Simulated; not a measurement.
# What a change does: single-point calculation on Zr

System: Zr (1 atom in the cell).
Method of run 1: Kohn-Sham DFT of a periodic cell, PBE, all-electron LAPW, scalar-relativistic, no spin polarisation.

The structure derives from an entry of the Crystallography Open Database. Text and figures count atoms from 1; the logs count them from 0 in places.

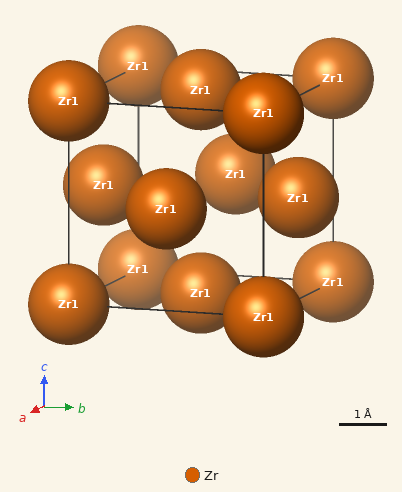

Fig. 1: The input geometry (spheres-only view of the cell 4 times as large as that of the calculation, set on its symmetry axes, seen slightly off an axis; atoms are numbered from 1 in the order of the input).

**Input file, run 1**
```yaml
crystal:
  lattice:
    - [0.0, 2.224523291, 2.224523291]
    - [2.224523291, 0.0, 2.224523291]
    - [2.224523291, 2.224523291, 0.0]
  atoms:
    - { symbol: Zr, position: [0.0, 0.0, 0.0] }
kpoints:
  mp_grid: { grid: [10, 10, 10] }
scf:
  occupations: { method: fermi_dirac, width: 0.05 }
hamiltonian:
  xc: pbe
  pseudopotentials: { kind: all_electron, lapw: { basis_error: 0.0005 } }
output:
  forces: true
  stress: true
  eigenvalues: true
```

Launched with:
```bash
dft run input.yaml --threads 1 --pin off --max-ram 2560MiB --backend cpu --events-out ev --progress --plain --runs-dir out
```

Hardware: 1 thread of Arm Neoverse V1, 24 GiB of memory available, shared host.

**Output, shortened to warnings, some set-up lines, iterations and results (run 1)**
```
Basis set: ecut = 191.72035752303032 eV, 137 PW (Γ), exchange–correlation at level 2
Symmetry: 48 space group operations
k-points: 47 of 1000
Initial density: superposition of atomic densities (chi_scale 0.1, normalization cell)
[...]
SCF iter   1: F=—  HF=-97927.125877 eV  |F-HF|=—  |Δ(HF+E_count)|=         —  Δρ=1.48e-2  dr2=3.41e-2  ethr=1.52e-4  ⟨swp⟩=2.9  Hψ=4886  notcnv=0
SCF iter   2: F=—  HF=-97927.060644 eV  |F-HF|=—  |Δ(HF+E_count)|=   6.52e-2  Δρ=7.96e-3  dr2=1.10e-2  ethr=1.52e-4  ⟨swp⟩=2.0  Hψ=2238  notcnv=0  defer=1
SCF iter   3: F=—  HF=-97927.059207 eV  |F-HF|=—  |Δ(HF+E_count)|=   1.44e-3  Δρ=2.82e-3  dr2=1.45e-3  ethr=5.00e-5  ⟨swp⟩=2.0  Hψ=2077  notcnv=0
SCF iter   4: F=—  HF=-97927.059576 eV  |F-HF|=—  |Δ(HF+E_count)|=         —  Δρ=2.59e-4  dr2=1.27e-5  ethr=5.77e-8  ⟨swp⟩=2.0  Hψ=3494  notcnv=0
SCF iter   5: F=—  HF=-97927.059571 eV  |F-HF|=—  |Δ(HF+E_count)|=   5.22e-6  Δρ=1.44e-5  dr2=3.39e-8  ethr=5.76e-8  ⟨swp⟩=2.0  Hψ=2076  notcnv=0
SCF iter   6: F=-97927.059571 eV  HF=-97927.059571 eV  |F-HF|=2.33e-10  |Δ(HF+E_count)|=   4.36e-8  Δρ=7.45e-7  dr2=6.17e-11  ethr=1.54e-10  ⟨swp⟩=3.0  Hψ=2176  notcnv=0
SCF 1 converged in 6 iterations: F = -97927.059571 eV  dr2 = 6.17e-11
SCF converged after 6 iterations
Free energy (F): -97927.059571 eV
Harris-Foulkes:  -97927.059571 eV  (|F-HF|=2.33e-10)
Internal energy: -97927.047710 eV  (E = F + TS)
E sigma→0 (E₀):  -97927.053640 eV
Entropy (-TS):   -0.011861 eV (-11.861 meV/atom)
Fermi energy:    16.690908 eV
--- Per-component energies (eV) ---
  E_band       = -1579.722770
  E_kinetic    = 101151.544566
  E_xc         = -3111.602085
  E_electrostatic = -195966.990191  (all electrons and nuclei)
  E_smearing   = -0.011861  (= −TS)
  E_closure    = 0.000000  (closes the sum)
  E_atoms      = -97919.811540  (free atoms, spherical and without spin; not in F)
  Σ components = -97927.059571   (vs F -97927.059571, Δ=0.00e0)
  Basis errors (estimates in eV, not in F): energy 8.7e-5 per atom: plane waves 6.3e-5 (3.2e-5 summed), levels above the bands 2.0e-75, relativity 3.2e-8, radial functions 2.3e-5, core shells 8.1e-7; eigenvalues (radial functions only) 6.8e-7; not estimated: angular momenta, meshes, grids; target …
--- Forces (eV/Å), atoms counted from 1 ---
  atom   1  Zr     0.00000000    -0.00000000    -0.00000000
  max |Σ_I F_I| component: 6.57e-32 eV/Å
--- Stress (GPa, compression-positive) ---
        5.298935       0.000000      -0.000000
        0.000000       5.298935       0.000000
       -0.000000       0.000000       5.298935
  P = ⅓ Tr σ = 5.2989 GPa (52.989 kbar)
```

The input of run 2 differs as follows (lines with − go, lines with + come):
```diff
-    - [0.0, 2.224523291, 2.224523291]
-    - [2.224523291, 0.0, 2.224523291]
-    - [2.224523291, 2.224523291, 0.0]
+    - [0.0, 2.2089666752, 2.2089666752]
+    - [2.2089666752, 0.0, 2.2089666752]
+    - [2.2089666752, 2.2089666752, 0.0]
```

Predict how the results change.

With the same functional and potentials, run 2 lies 18.4 meV per atom higher. The pressure goes from 5.30 to 7.60 GPa. The volume per atom goes from 22.02 to 21.56 Å³. The cell is scaled evenly with the atoms at fixed fractional positions, so −ΔP/Δ ln V estimates the bulk modulus midway between the two volumes: about 110 GPa. The SCF takes 7 iterations against 6.

**Output, shortened to warnings, some set-up lines, iterations and results (run 2)**
```
Basis set: ecut = 194.47169413285908 eV, 137 PW (Γ), exchange–correlation at level 2
Symmetry: 48 space group operations
k-points: 47 of 1000
Initial density: superposition of atomic densities (chi_scale 0.1, normalization cell)
[...]
SCF iter   1: F=—  HF=-97927.105937 eV  |F-HF|=—  |Δ(HF+E_count)|=         —  Δρ=1.48e-2  dr2=3.30e-2  ethr=1.16e-4  ⟨swp⟩=3.0  Hψ=5480  notcnv=0
SCF iter   2: F=—  HF=-97927.042279 eV  |F-HF|=—  |Δ(HF+E_count)|=   6.37e-2  Δρ=8.13e-3  dr2=1.10e-2  ethr=1.16e-4  ⟨swp⟩=2.0  Hψ=2651  notcnv=0
SCF iter   3: F=—  HF=-97927.040525 eV  |F-HF|=—  |Δ(HF+E_count)|=   1.75e-3  Δρ=4.42e-3  dr2=3.79e-3  ethr=3.95e-5  ⟨swp⟩=2.0  Hψ=2499  notcnv=0
SCF iter   4: F=—  HF=-97927.041071 eV  |F-HF|=—  |Δ(HF+E_count)|=         —  Δρ=1.59e-3  dr2=6.35e-4  ethr=1.35e-5  ⟨swp⟩=2.0  Hψ=2500  notcnv=0
SCF iter   5: F=—  HF=-97927.041162 eV  |F-HF|=—  |Δ(HF+E_count)|=   9.12e-5  Δρ=4.47e-4  dr2=5.55e-5  ethr=1.98e-7  ⟨swp⟩=2.0  Hψ=4201  notcnv=0
SCF iter   6: F=—  HF=-97927.041164 eV  |F-HF|=—  |Δ(HF+E_count)|=   1.43e-6  Δρ=1.40e-4  dr2=3.85e-6  ethr=1.98e-7  ⟨swp⟩=2.0  Hψ=2500  notcnv=0
SCF iter   7: F=-97927.041164 eV  HF=-97927.041164 eV  |F-HF|=1.13e-8  |Δ(HF+E_count)|=   2.16e-7  Δρ=1.38e-5  dr2=4.14e-8  ethr=1.37e-8  ⟨swp⟩=2.0  Hψ=2500  notcnv=0
SCF 1 converged in 7 iterations: F = -97927.041164 eV  dr2 = 4.14e-8
SCF converged after 7 iterations
Free energy (F): -97927.041164 eV
Harris-Foulkes:  -97927.041164 eV  (|F-HF|=1.13e-8)
Internal energy: -97927.029735 eV  (E = F + TS)
E sigma→0 (E₀):  -97927.035450 eV
Entropy (-TS):   -0.011428 eV (-11.428 meV/atom)
Fermi energy:    17.097810 eV
--- Per-component energies (eV) ---
  E_band       = -3334.564028
  E_kinetic    = 101152.387598
  E_xc         = -3111.880947
  E_electrostatic = -195967.536386  (all electrons and nuclei)
  E_smearing   = -0.011428  (= −TS)
  E_closure    = 0.000000  (closes the sum)
  E_atoms      = -97919.811540  (free atoms, spherical and without spin; not in F)
  Σ components = -97927.041164   (vs F -97927.041164, Δ=0.00e0)
  Basis errors (estimates in eV, not in F): energy 8.7e-5 per atom: plane waves 6.4e-5 (3.2e-5 summed), levels above the bands 2.6e-77, relativity 3.0e-8, radial functions 2.3e-5, core shells 2.6e-8; eigenvalues (radial functions only) 6.8e-7; not estimated: angular momenta, meshes, grids; target …
--- Forces (eV/Å), atoms counted from 1 ---
  atom   1  Zr     0.00000000     0.00000000    -0.00000000
  max |Σ_I F_I| component: 6.57e-32 eV/Å
--- Stress (GPa, compression-positive) ---
        7.595117      -0.000000      -0.000000
       -0.000000       7.595117       0.000000
       -0.000000       0.000000       7.595117
  P = ⅓ Tr σ = 7.5951 GPa (75.951 kbar)
```

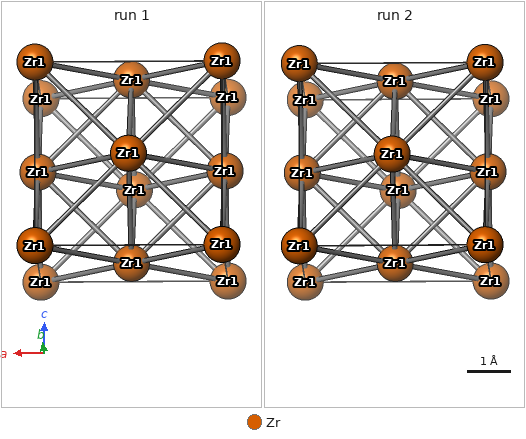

Fig. 2: The two input geometries at one scale (ball-and-stick view of the cell 4 times as large as that of the calculation, set on its symmetry axes, seen at an oblique angle). No atom moves by more than 0.005 Å relative to the cell. The drawn cell changes as follows: a = b = c 4.449 → 4.418 Å (−0.7 %); the volume changes by −2.1 %. Among the contacts that change: Zr1–Zr1 3.146 → 3.124 Å.

**The two runs side by side**

```csv
quantity,run 1,run 2
outcome,converged,converged
free energy per atom (eV),−97927.0596,−97927.0412
"energy per atom, smearing taken to zero (eV)",−97927.0536,−97927.0354
gap on the mesh (eV),0.00,0.00
pressure (GPa),5.30,7.60
volume per atom (Å³),22.02,21.56
largest force (eV/Å),0.000,0.000
SCF iterations,6,7
irreducible k-points,47,47
plane waves at Γ,137,137
wall time (shared host),3.6 s,4.2 s
```

For run 1: The cell is under a pressure of 5.3 GPa at this level, so it is not at its volume of zero pressure. For run 2: The cell is under a pressure of 7.6 GPa at this level, so it is not at its volume of zero pressure.
